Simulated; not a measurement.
```
B N
1.0
     1.25384   -3.33948    0.00000
     2.50768    0.00000    0.00000
     0.00000    0.00000    8.67533
B N
4 4
Direct
  0.00000 0.00000 0.00005
  0.00000 0.50000 0.25005
  0.00000 0.00000 0.50005
  0.00000 0.50000 0.75005
  0.00000 0.00000 0.33330
  0.00000 0.50000 0.58330
  0.00000 0.00000 0.83330
  0.00000 0.50000 0.08330
```

Space group Fmm2; a cell that goes back to a database of computed crystals (as listed there, or changed since), not necessarily the ambient phase.

These are results of DFT PBE+D3(BJ), scalar-relativistic, plane waves, PAW, not measurements.

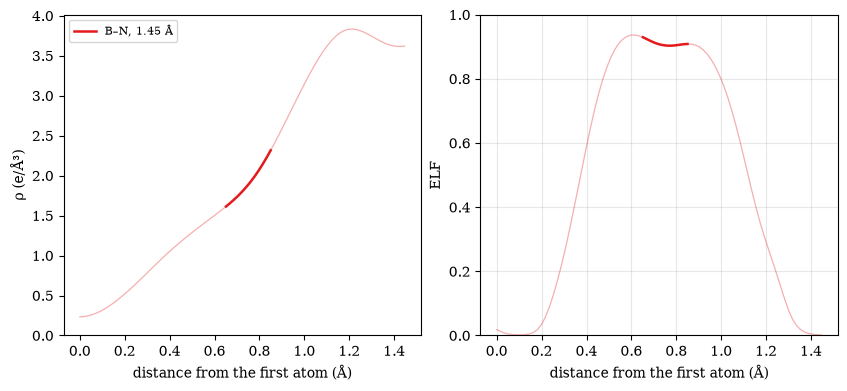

BN. Valence charge density (pseudo) and ELF along straight lines between neighbouring atoms. Thin, pale parts lie inside the atomic spheres.

In a PAW calculation such maps are meaningful between the atoms, not at the nuclei.

Question: What kind of bonding do the profiles show?

Answer: B–N (1.45 Å): ρ is about 1.8 e/Å³ halfway; the ELF peaks at about 0.95 between the atoms (a polar covalent bond).

Time and hardware: the PBE+D3(BJ) single point behind this (8 atoms in its input) took 3.3 s of wall time on 2 threads of Intel Xeon 6975P-C (Granite Rapids), with a peak memory of 0.4 GiB. The host was shared, so the time is rough. The program was a development build.
